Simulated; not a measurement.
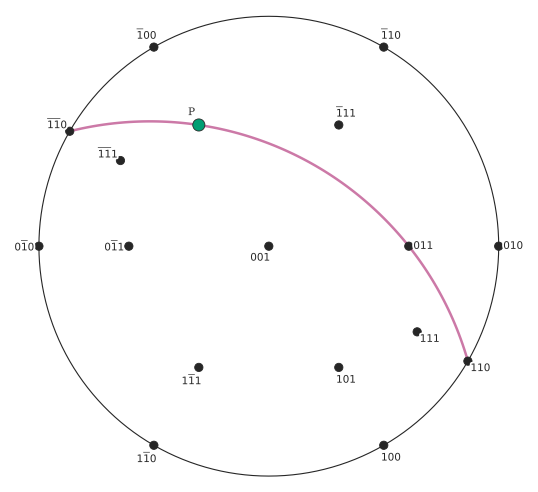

Crystal: SrCd2P2, the input geometry of an electronic-structure calculation (not necessarily at equilibrium). Stereographic projection of plane normals (upper hemisphere) centred on (0 0 1). The drawing is computed from the coordinates (standard cell, symmetry found to 0.002 Å).

a = 4.356 Å, b = 4.356 Å, c = 7.300 Å, α = 90.00°, β = 90.00°, γ = 120.00°.

### Index the pole marked P.

P is (−1 0 1), in four indices (−1 0 1 1), 62.7° from the centre.

### Which zone does the coloured great circle trace?

The zone [1 −1 1]: its poles satisfy h − k + l = 0.

### What is the angle between the normals of (−1 0 0) and (1 0 0), and what are their d_hkl = 1/|g|?

180.0°; d = 3.773 Å and 3.773 Å.

The HSE06 single point behind this (5 atoms in its input) needed 17 s (wall time) on 4 threads of Intel Xeon 6975P-C (Granite Rapids), with a peak memory of 2.1 GiB. The host was shared, so the time is rough. The program was a development build.
